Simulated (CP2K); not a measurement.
**Energy of BP along an even scaling of the cell**

System: BP (2 atoms in the cell).
Method: Kohn-Sham DFT of a periodic cell, LDA, GTH-PADE with UZH-TZVP basis, no spin polarisation (CP2K 2026.2).

The 6 runs differ only in the geometry, by an even scaling of the cell at fixed fractional positions. The structure derives from an entry of the Crystallography Open Database.

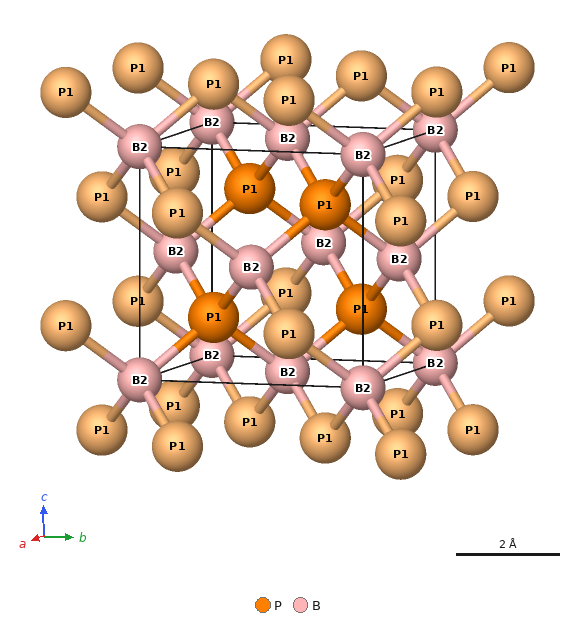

Figure 1. The structure of run 4 (ball-and-stick view of the cell 4 times as large as that of the calculation, set on its symmetry axes, seen slightly off an axis; neighbours outside the cell are drawn fainter; atoms are numbered from 1 in the order of the input).

### Input of run 4
```
&GLOBAL
  PROJECT bp_eos
  RUN_TYPE ENERGY_FORCE
  PRINT_LEVEL LOW
&END GLOBAL
&FORCE_EVAL
  METHOD QS
  STRESS_TENSOR ANALYTICAL
  &DFT
    BASIS_SET_FILE_NAME BASIS_MOLOPT_UZH
    POTENTIAL_FILE_NAME GTH_POTENTIALS
    WFN_RESTART_FILE_NAME previous-RESTART.kp
    &MGRID
      CUTOFF 450
      REL_CUTOFF 60
      NGRIDS 4
    &END MGRID
    &QS
      METHOD GPW
      EPS_DEFAULT 1.0E-10
    &END QS
    &KPOINTS
      SCHEME MONKHORST-PACK 10 10 10
      GAMMA_CENTERED T
      SYMMETRY T
      SYMMETRY_BACKEND SPGLIB
    &END KPOINTS
    &SCF
      SCF_GUESS RESTART
      EPS_SCF 1.0E-6
      MAX_SCF 100
      ADDED_MOS 10
      CHOLESKY OFF
      EPS_EIGVAL 1.0E-7
      &DIAGONALIZATION ON
        ALGORITHM STANDARD
      &END DIAGONALIZATION
      &MIXING ON
        METHOD BROYDEN_MIXING
        ALPHA 0.4
        BETA 1.5
        NBUFFER 8
      &END MIXING
      &SMEAR ON
        METHOD FERMI_DIRAC
        ELECTRONIC_TEMPERATURE 580.23
      &END SMEAR
    &END SCF
    &XC
      &XC_FUNCTIONAL
        &LDA_X
        &END LDA_X
        &LDA_C_PW
        &END LDA_C_PW
      &END XC_FUNCTIONAL
    &END XC
    &PRINT
      &KPOINTS ON
      &END KPOINTS
      &MULLIKEN ON
      &END MULLIKEN
      &MO ON
        ENERGIES T
        OCCUPATION_NUMBERS T
        &EACH
          QS_SCF 0
        &END EACH
        ADD_LAST NUMERIC
      &END MO
    &END PRINT
  &END DFT
  &SUBSYS
    &CELL
      ABC 3.2301018584 3.2301018584 3.2301018584
      ALPHA_BETA_GAMMA 59.9999999987 59.9999999999 60.0000000001
      PERIODIC XYZ
    &END CELL
    &COORD
      SCALED
      P   0.7500000000 0.7500000000 0.7500000000
      B   0.0000000000 0.0000000000 0.0000000000
    &END COORD
    &KIND P
      BASIS_SET TZVP-MOLOPT-PBE-GTH-q5
      POTENTIAL GTH-PADE-q5
    &END KIND
    &KIND B
      BASIS_SET TZVP-MOLOPT-PBE-GTH-q3
      POTENTIAL GTH-PADE-q3
    &END KIND
    &PRINT
      &ATOMIC_COORDINATES ON
      &END ATOMIC_COORDINATES
      &CELL ON
      &END CELL
    &END PRINT
  &END SUBSYS
  &PRINT
    &FORCES ON
    &END FORCES
    &STRESS_TENSOR ON
    &END STRESS_TENSOR
  &END PRINT
&END FORCE_EVAL
```

Command:
```bash
OMP_NUM_THREADS=1 cp2k.psmp -i bp_eos.inp -o bp_eos.out
```

Run 5 has the same physical settings and fractional positions; its lattice vectors (Å) are:
```
   3.251077    0.000000    0.000000
   1.625539    2.815515    0.000000
   1.625539    0.938505    2.654493
```

### Results, with one run withheld

| run | volume per atom (Å³) | free energy per atom, from the lowest run given (meV) | pressure (GPa) | gap on the mesh (eV) |
| --- | --- | --- | --- | --- |
| 1 | 10.981 | 3.62 | 4.44 | 1.24 |
| 2 | 11.214 | 0.00 | 0.58 | 1.26 |
| 3 | 11.448 | 1.73 | −2.91 | 1.29 |
| 4 | 11.915 | 19.33 | −8.95 | 1.33 |
| 5 | 12.149 | ? | ? | ? |
| 6 | 12.383 | 52.91 | −13.91 | 1.37 |

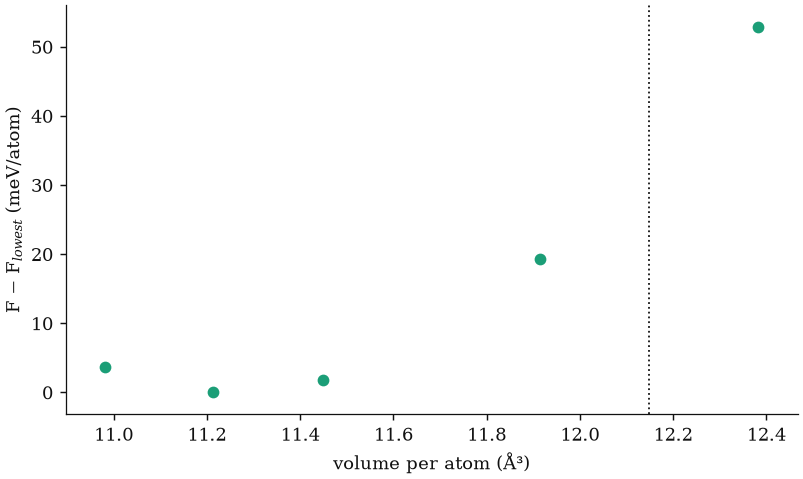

Figure 2. Free energy per atom of the runs given; the dotted line marks run 5.

What should run 5 give?

A cubic polynomial in V^(−2/3) (the Birch–Murnaghan form), fitted to the 5 runs given, misses them by at most 0.01 meV per atom. With x = V^(−2/3) − 0.19548 Å⁻², it reads F = 4.6209 − 2559.5 x + 3.4894e+05 x² − 80341 x³ (meV per atom). At run 5 it gives 34.32 meV per atom, and the run itself gives 34.31. The slope of the fit gives a pressure −dF/dV of −11.54 GPa there, and the run prints −11.56 GPa. The fit has its minimum at 11.252 Å³ per atom, where V d²F/dV² gives 175 GPa: the bulk modulus at this level, since symmetry fixes the shape and the positions. The gap on the mesh goes, without turning, from 1.24 eV in run 1 to 1.37 eV in run 6; run 5 has 1.35 eV. These are gaps of this functional on this mesh, which can miss the band edges; they aren't the measured gap.

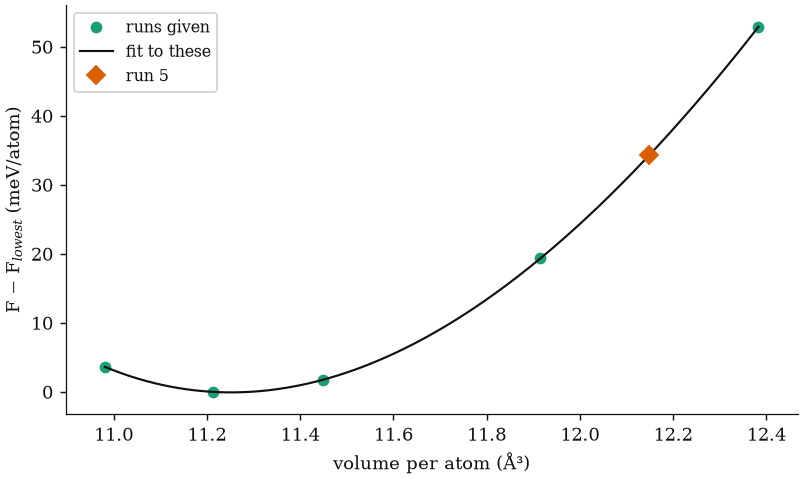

Figure 3. The fit and the withheld run.

### Some lines of the output (run 5)
```
[...]
 MO| Band gap:            0.191125 a.u.          5.200765 eV
 MO| Band gap:            0.212544 a.u.          5.783608 eV
 MO| Band gap:            0.205820 a.u.          5.600652 eV
 MO| Band gap:            0.193240 a.u.          5.258323 eV
 MO| Band gap:            0.186539 a.u.          5.075997 eV
 MO| Band gap:            0.203168 a.u.          5.528480 eV
 MO| Band gap:            0.205487 a.u.          5.591581 eV
 MO| Band gap:            0.207197 a.u.          5.638128 eV
 MO| Band gap:            0.210884 a.u.          5.738444 eV
 MO| Band gap:            0.208702 a.u.          5.679075 eV
 MO| Band gap:            0.199909 a.u.          5.439803 eV
 MO| Band gap:            0.207745 a.u.          5.653031 eV
 MO| Band gap:            0.202964 a.u.          5.522920 eV
 MO| Band gap:            0.237405 a.u.          6.460110 eV
```

Timing: 6 timed runs behind this (LDA single point; inputs of 2 atoms) took 25 to 29 s of wall time each (median 26 s), on one thread of Arm Neoverse V1. The hosts were shared with other jobs, which can slow a run.
